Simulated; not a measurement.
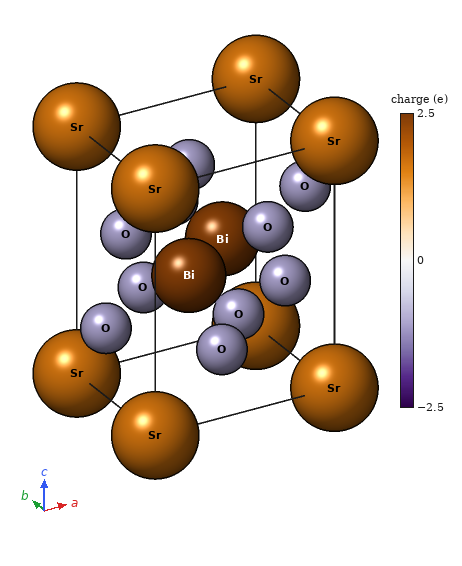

Drawn in the spheres-only manner and seen slightly off an axis. Atoms at the boundary of the simulation cell (the box) are drawn once for each face, edge or corner they touch. The atoms of this SrBi2O6 cell are coloured by their Bader charge.

The numbers come from DFT, PAW plane waves, PBE, using plane-wave cutoff 420 eV, a 5×5×5 k-point grid, Fermi-Dirac smearing of 0.011 eV, no spin polarisation.

**Summarise the charge transfer.**

Most positive: Bi; most negative: O. Charges: about Sr +1.7 e; Bi +2.4 e; O -1.1 e.

Where the cell comes from: a structure as deposited in the Crystallography Open Database, scaled to 101.5 % of the listed volume. No relaxation was applied. A calculation with the program used it as input.

The run behind this (9 atoms in its input) took 87 s of wall time on one thread (processor not recorded). The program was a development build.
